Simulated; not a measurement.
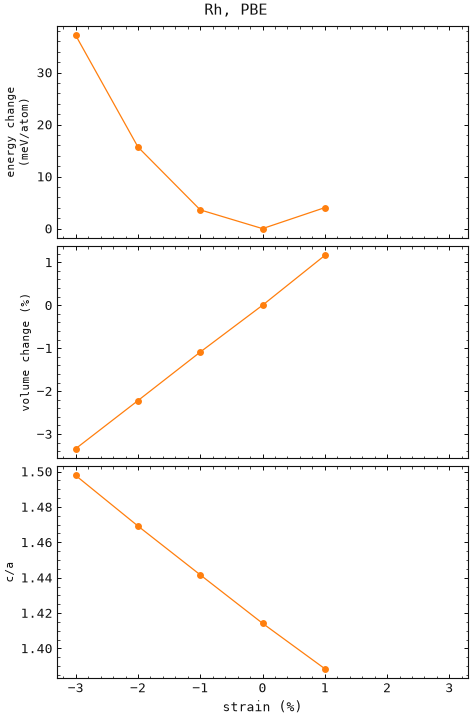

Plotted: energy change, volume change and c/a against strain for Rh, space group Fm-3m (No. 225).

Cell as given: a = 2.708 Å, b = 2.708 Å, c = 3.830 Å, α = 90.00°, β = 90.00°, γ = 90.00°; 2 atoms.

Calculation: energy, stress and cell of a relaxed crystal along a series of strains, atoms and what the cell freedom names relaxed within the symmetry; plane waves with PAW datasets, Γ-centred k mesh; energies extrapolated to zero smearing. Level: PBE, no spin polarisation.

```
       setting                      value
   wave cutoff                     420 eV
        k mesh                   20×20×14
   occupations                   Gaussian
smearing width                     0.1 eV
   strain kind    biaxial in the ab plane
  cell freedom  length and tilt of c free
```

The points at strain 2 % and 3 % are left out of the plot. What values does the calculation give there?

```
strain (%)  energy change (meV/atom)  volume change (%)     c/a
         2                     14.83               2.26  1.3628
         3                     31.63               3.35  1.3376
```

Limits of the calculation: given cell holds a small stress on this mesh.

Wall-clock times with 2 atoms in the input: PBE single point, 14 s on one thread of Arm Neoverse V1; PBE cell relaxation (6 runs), 52 to 76 s each on one thread of Arm Neoverse V2. Each time covers all that its run computed. The hosts were shared, so the times are rough. The program was a development build.
